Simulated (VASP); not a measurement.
## Single-point calculation of Cu2O

- system: Cu2O (6 atoms in the cell)
- method: DFT, plane waves, PAW, settings varied from a PBE run (VASP 6.6.1)

The structure derives from a Materials Project entry. The geometry comes from this level: r2SCAN (a point of a series of strains).

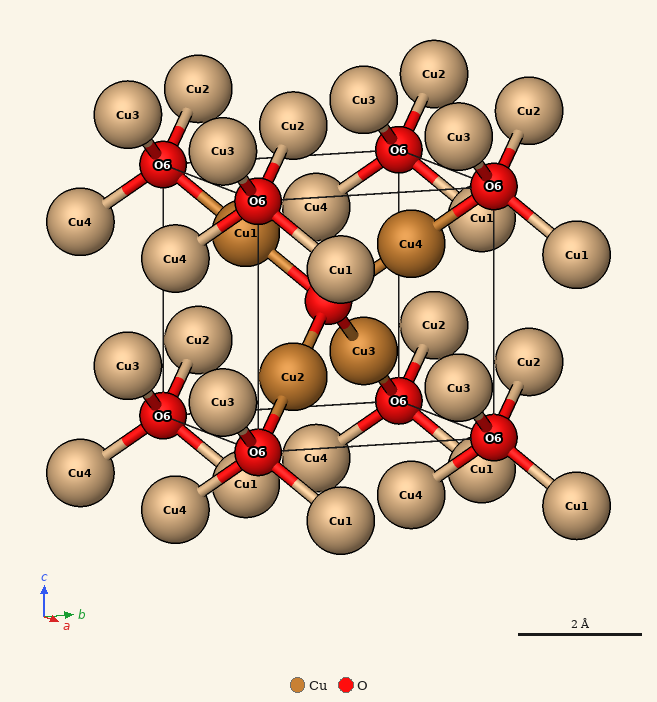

*The structure (ball-and-stick view of the cell of the calculation, seen slightly off an axis; neighbours outside the cell are drawn fainter; atoms are numbered from 1 in the order of the input).*

Near neighbours in the crystal (not all of them lie inside the picture): Cu has 2 O at 1.80 Å; O has 4 Cu at 1.80 Å.

Summary:

```json
{"quantity": "outcome", "value": "converged"}
{"quantity": "space group (tolerance 0.01 Å)", "value": "Pn-3m (224)"}
{"quantity": "electrons treated", "value": "56"}
{"quantity": "free energy", "value": "−24.3978 eV"}
{"quantity": "Fermi energy", "value": "5.754 eV"}
{"quantity": "band gap", "value": "0.81 eV"}
{"quantity": "pressure", "value": "13.59 GPa"}
{"quantity": "largest force (length of the vector)", "value": "under 0.001 eV/Å"}
{"quantity": "hardware", "value": "1 CPU thread, shared host"}
{"quantity": "wall time", "value": "62 s"}
{"quantity": "peak memory", "value": "0.19 GiB"}
```

Remarks:

Settings chosen away from the usual ones: LDAU = .TRUE.; LDAUTYPE = 2; LDAUL = 2 -1; LDAUU = 2.0 0; LDAUJ = 0 0; LMAXMIX = 4; ISMEAR = 0; SIGMA = 0.2. These settings are looser than, or depart from, a standard set-up, so the numbers are not reference values for this system.

INCAR:
```
ENCUT = 520.000000
EDIFF = 1.00e-07
GGA = PE
PREC = Accurate
IBRION = -1
ISIF = 2
NBANDS = 37
NELM = 120
NSW = 0
LASPH = .TRUE.
LCHARG = .FALSE.
LWAVE = .FALSE.
LREAL = .FALSE.
LDAU = .TRUE.
LDAUTYPE = 2
LDAUL = 2 -1
LDAUU = 2.0 0
LDAUJ = 0 0
LMAXMIX = 4
ISMEAR = 0
SIGMA = 0.2
```

KPOINTS:
```
KPOINTS created by Atomic Simulation Environment
0
Gamma
6 6 6
0 0 0
```

POSCAR:
```
Cu O
 1.0000000000000000
     4.1611586921999999    0.0000000000000000    0.0000000000000000
     0.0000000000000000    4.1611586921999999    0.0000000000000000
     0.0000000000000000    0.0000000000000000    4.1611586921999999
 Cu  O
   4   2
Cartesian
  1.0402896730500000  1.0402896730500000  3.1208690191499997
  3.1208690191499997  1.0402896730500000  1.0402896730500000
  1.0402896730500000  3.1208690191499997  1.0402896730500000
  3.1208690191499997  3.1208690191499997  3.1208690191499997
  2.0805793460999999  2.0805793460999999  2.0805793460999999
  0.0000000000000000  0.0000000000000000  0.0000000000000000
```

Launch command:
```bash
mpirun -np 1 vasp_std
```

OSZICAR:
```
N       E                     dE             d eps       ncg     rms          rms(c)
DAV:   1     0.559475871826E+03    0.55948E+03   -0.25242E+04  1480   0.248E+03
DAV:   2     0.699114841450E+02   -0.48956E+03   -0.46566E+03  1485   0.470E+02
DAV:   3    -0.234900124333E+02   -0.93401E+02   -0.88895E+02  1794   0.224E+02
DAV:   4    -0.292731954210E+02   -0.57832E+01   -0.57118E+01  2040   0.626E+01
DAV:   5    -0.293394601478E+02   -0.66265E-01   -0.66231E-01  1895   0.791E+00    0.160E+01
DAV:   6    -0.258425784290E+02    0.34969E+01   -0.34071E+01  2045   0.111E+02    0.859E+00
DAV:   7    -0.243943204966E+02    0.14483E+01   -0.90112E+00  1949   0.657E+01    0.310E+00
DAV:   8    -0.244199439344E+02   -0.25623E-01   -0.78405E-01  1718   0.526E+00    0.176E+00
DAV:   9    -0.243992582736E+02    0.20686E-01   -0.38598E-02  2305   0.327E+00    0.294E-01
DAV:  10    -0.243980392917E+02    0.12190E-02   -0.11622E-02  1928   0.110E+00    0.174E-01
DAV:  11    -0.243978656384E+02    0.17365E-03   -0.33168E-03  2264   0.611E-01    0.670E-02
DAV:  12    -0.243978251510E+02    0.40487E-04   -0.73722E-04  2120   0.297E-01    0.238E-02
DAV:  13    -0.243978132443E+02    0.11907E-04   -0.69189E-05  2012   0.108E-01    0.345E-03
DAV:  14    -0.243978143921E+02   -0.11479E-05   -0.10681E-05  2096   0.372E-02    0.252E-03
DAV:  15    -0.243978143002E+02    0.91936E-07   -0.14229E-06  1995   0.145E-02    0.146E-03
DAV:  16    -0.243978142336E+02    0.66581E-07   -0.17294E-07   924   0.806E-03
   1 F= -.24397814E+02 E0= -.24397794E+02  d E =-.407525E-04
```

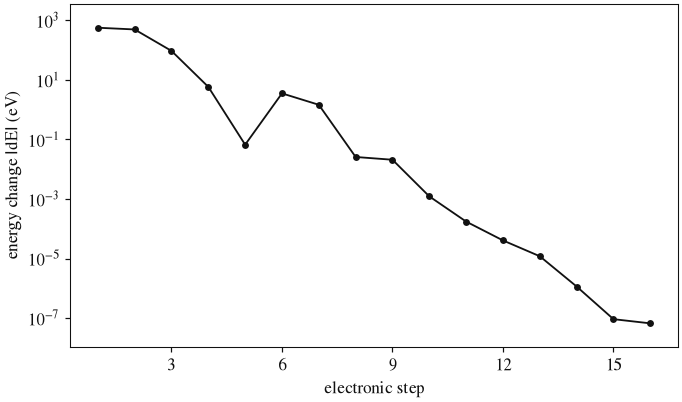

*Convergence of the self-consistent field: energy change |dE| against the electronic step.*

It takes 16 electronic steps. The density is held fixed in the first few steps, and dE rises again when its update begins.

Parts of OUTCAR:
```
k-points           NKPTS =     20   k-points in BZ     NKDIM =     20   number of bands    NBANDS=     37

   NELECT =      56.0000    total number of electrons

   dimension x,y,z NGX =    32 NGY =   32 NGZ =   32
   dimension x,y,z NGXF=    64 NGYF=   64 NGZF=   64

  energy-cutoff  :      520.00
  volume of cell :       72.05
      direct lattice vectors                 reciprocal lattice vectors
     4.161158692  0.000000000  0.000000000     0.240317679  0.000000000  0.000000000
     0.000000000  4.161158692  0.000000000     0.000000000  0.240317679  0.000000000
     0.000000000  0.000000000  4.161158692     0.000000000  0.000000000  0.240317679

 k-points in reciprocal lattice and weights: KPOINTS created by Atomic Simulation Env
   0.00000000  0.00000000  0.00000000       0.005
   0.16666667  0.00000000  0.00000000       0.028
   0.33333333  0.00000000  0.00000000       0.028
   0.50000000  0.00000000  0.00000000       0.014
   0.16666667  0.16666667  0.00000000       0.056
   0.33333333  0.16666667  0.00000000       0.111
   0.50000000  0.16666667  0.00000000       0.056
   0.33333333  0.33333333  0.00000000       0.056
   0.50000000  0.33333333  0.00000000       0.056
   0.50000000  0.50000000  0.00000000       0.014
   0.16666667  0.16666667  0.16666667       0.037
   0.33333333  0.16666667  0.16666667       0.111
   0.50000000  0.16666667  0.16666667       0.056
   0.33333333  0.33333333  0.16666667       0.111
   0.50000000  0.33333333  0.16666667       0.111
   0.50000000  0.50000000  0.16666667       0.028
   0.33333333  0.33333333  0.33333333       0.037
   0.50000000  0.33333333  0.33333333       0.056
   0.50000000  0.50000000  0.33333333       0.028
   0.50000000  0.50000000  0.50000000       0.005

 E-fermi :   5.7536

 k-point     1 :       0.0000    0.0000    0.0000
  band No.  band energies     occupation
      1     -15.2099      2.00000
      2     -14.2807      2.00000
      3      -2.4487      2.00000
      4      -2.4487      2.00000
      5      -2.4487      2.00000
      6       0.1534      2.00000
      7       0.3967      2.00000
      8       0.3967      2.00000
      9       0.3967      2.00000
     10       1.6801      2.00000
     11       1.6801      2.00000
     12       1.9029      2.00000
     13       1.9029      2.00000
     14       1.9029      2.00000
     15       2.7819      2.00000
     16       2.7819      2.00000
     17       2.9426      2.00000
     18       2.9426      2.00000
     19       2.9426      2.00000
     20       3.0542      2.00000
     21       3.0542      2.00000
     22       3.0542      2.00000
     23       3.2991      2.00000
     24       3.2991      2.00000
     25       3.2991      2.00000
     26       5.3121      1.99820
     27       5.3121      1.99820
     28       5.3121      1.99820
     29       6.1206      0.00946
     30       6.6302      0.00000
     31       6.6302      0.00000
     32      13.9319      0.00000
     33      13.9319      0.00000
     34      13.9319      0.00000
     35      15.1850      0.00000
     36      15.1850      0.00000
     37      15.1850      0.00000

 k-point     2 :       0.1667    0.0000    0.0000
  band No.  band energies     occupation
      1     -15.1485      2.00000
      2     -14.3434      2.00000
      3      -2.3536      2.00000
      4      -2.3329      2.00000
      5      -2.3329      2.00000
      6      -0.2802      2.00000
      7       0.0421      2.00000
      8       0.0421      2.00000
      9       0.6112      2.00000
     10       1.7371      2.00000
     11       1.8940      2.00000
     12       1.9188      2.00000
     13       2.1348      2.00000
     14       2.1348      2.00000
     15       2.7753      2.00000
     16       2.8038      2.00000
     17       2.8848      2.00000
     18       2.9623      2.00000
     19       2.9770      2.00000
     20       2.9770      2.00000
     21       3.1554      2.00000
     22       3.1632      2.00000
     23       3.1632      2.00000
     24       3.2743      2.00000
     25       3.2743      2.00000
     26       4.3441      2.00000
     27       5.2419      1.99970
     28       5.2419      1.99970
     29       6.3824      0.00001
     30       7.0800      0.00000
     31       7.6391      0.00000
     32      13.4199      0.00000
     33      13.7323      0.00000
     34      13.7868      0.00000
     35      13.7868      0.00000
     36      14.5537      0.00000
     37      14.5537      0.00000

 k-point     3 :       0.3333    0.0000    0.0000
  band No.  band energies     occupation
      1     -14.9799      2.00000
      2     -14.5148      2.00000
      3      -2.0678      2.00000
      4      -2.0170      2.00000
      5      -2.0170      2.00000
      6      -0.9673      2.00000
      7      -0.5937      2.00000
      8      -0.5937      2.00000
      9       1.0210      2.00000
     10       1.8954      2.00000
     11       1.9106      2.00000
     12       2.2072      2.00000
     13       2.4527      2.00000
     14       2.4527      2.00000
     15       2.5936      2.00000
     16       2.7140      2.00000
     17       2.7642      2.00000
     18       2.8638      2.00000
     19       2.9146      2.00000
     20       2.9146      2.00000
     21       3.0384      2.00000
     22       3.1941      2.00000
     23       3.1941      2.00000
     24       3.2795      2.00000
     25       3.5792      2.00000
     26       3.5792      2.00000
     27       5.0546      2.00000
     28       5.0546      2.00000
     29       7.0778      0.00000
     30       8.2103      0.00000
     31       8.3669      0.00000
     32      11.6469      0.00000
     33      13.4970      0.00000
     34      13.4970      0.00000
     35      13.5607      0.00000
     36      13.7363      0.00000
     37      13.7363      0.00000

 k-point     4 :       0.5000    0.0000    0.0000
  band No.  band energies     occupation
      1     -14.7481      2.00000
      2     -14.7481      2.00000
      3      -1.7327      2.00000
      4      -1.7327      2.00000
      5      -1.5958      2.00000
      6      -1.5958      2.00000
      7      -1.0003      2.00000
      8      -1.0003      2.00000
      9       1.5653      2.00000
     10       1.5653      2.00000
     11       2.2024      2.00000
     12       2.2024      2.00000
     13       2.4474      2.00000
     14       2.4474      2.00000
     15       2.6471      2.00000
     16       2.6471      2.00000
     17       2.7959      2.00000
     18       2.7959      2.00000
     19       2.8308      2.00000
     20       2.8308      2.00000
     21       2.9477      2.00000
     22       2.9477      2.00000
     23       3.1697      2.00000
     24       3.1697      2.00000
     25       3.8351      2.00000
     26       3.8351      2.00000
     27       4.9124      2.00000
     28       4.9124      2.00000
     29       7.9276      0.00000
     30       7.9276      0.00000
     31       9.7691      0.00000
     32       9.7691      0.00000
     33      13.3423      0.00000
     34      13.3423      0.00000
     35      13.4396      0.00000
     36      13.4396      0.00000
     37      15.2003      0.00000

 k-point     5 :       0.1667    0.1667    0.0000
  band No.  band energies     occupation
      1     -15.0937      2.00000
      2     -14.3958      2.00000
      3      -2.4441      2.00000
      4      -2.2335      2.00000
      5      -2.0568      2.00000
      6      -0.7195      2.00000
      7      -0.1908      2.00000
      8       0.0460      2.00000
      9       0.7078      2.00000
     10       1.7985      2.00000
     11       1.9777      2.00000
     12       1.9852      2.00000
     13       2.1816      2.00000
     14       2.2925      2.00000
     15       2.7570      2.00000
     16       2.7856      2.00000
     17       2.8632      2.00000
     18       2.8870      2.00000
     19       2.9935      2.00000
     20       3.1043      2.00000
     21       3.1117      2.00000
     22       3.1250      2.00000
     23       3.1512      2.00000
     24       3.2548      2.00000
     25       3.2793      2.00000
     26       4.2116      2.00000
     27       4.8342      2.00000
     28       5.1759      1.99996
     29       6.6206      0.00000
     30       7.6316      0.00000
     31       8.0491      0.00000
     32      12.5115      0.00000
     33      12.5163      0.00000
     34      13.6301      0.00000
     35      14.1091      0.00000
     36      14.6338      0.00000
     37      14.7352      0.00000

 [... the levels of 14 k-points are left out ...]

 k-point    20 :       0.5000    0.5000    0.5000
  band No.  band energies     occupation
      1     -15.0048      2.00000
      2     -14.3743      2.00000
      3      -2.3074      2.00000
      4      -2.3074      2.00000
      5      -2.3074      2.00000
      6      -0.5817      2.00000
      7      -0.5817      2.00000
      8      -0.5817      2.00000
      9       1.6157      2.00000
     10       1.6157      2.00000
     11       1.6157      2.00000
     12       2.2054      2.00000
     13       2.2054      2.00000
     14       2.4920      2.00000
     15       2.4920      2.00000
     16       2.4920      2.00000
     17       2.8932      2.00000
     18       2.8932      2.00000
     19       2.8932      2.00000
     20       3.0698      2.00000
     21       3.0698      2.00000
     22       3.0698      2.00000
     23       3.2406      2.00000
     24       3.2406      2.00000
     25       4.2381      2.00000
     26       4.6255      2.00000
     27       4.6255      2.00000
     28       4.6255      2.00000
     29       7.9683      0.00000
     30       7.9683      0.00000
     31       7.9683      0.00000
     32      10.6576      0.00000
     33      10.6576      0.00000
     34      10.6576      0.00000
     35      12.8737      0.00000
     36      14.1252      0.00000
     37      20.0335      0.00000

  Total        6.1107363      6.1107363      6.1107363      0.0000000      0.0000000     -0.0000000
  in kB      135.8817988    135.8817988    135.8817988      0.0000000      0.0000000     -0.0000000
  external PRESSURE =     135.8817988 kB  Pullay stress =       0.0000000 kB

 POSITION                                       TOTAL-FORCE (eV/Angst)
 -----------------------------------------------------------------------------------
      1.04029      1.04029      3.12087        -0.000000      0.000000     -0.000000
      3.12087      1.04029      1.04029        -0.000000     -0.000000     -0.000000
      1.04029      3.12087      1.04029         0.000000     -0.000000      0.000000
      3.12087      3.12087      3.12087        -0.000000     -0.000000      0.000000
      2.08058      2.08058      2.08058         0.000000      0.000000      0.000000
      0.00000      0.00000      0.00000         0.000000      0.000000      0.000000
 -----------------------------------------------------------------------------------
    total drift:                               -0.000000      0.000000     -0.000000

  FREE ENERGIE OF THE ION-ELECTRON SYSTEM (eV)
  ---------------------------------------------------
  free  energy   TOTEN  =       -24.3978142336 eV

  energy  without entropy=      -24.3977734811  energy(sigma->0) =      -24.39779386
```

Hardware: one MPI rank of Intel Xeon Platinum 8488C. The machine was shared with other jobs.
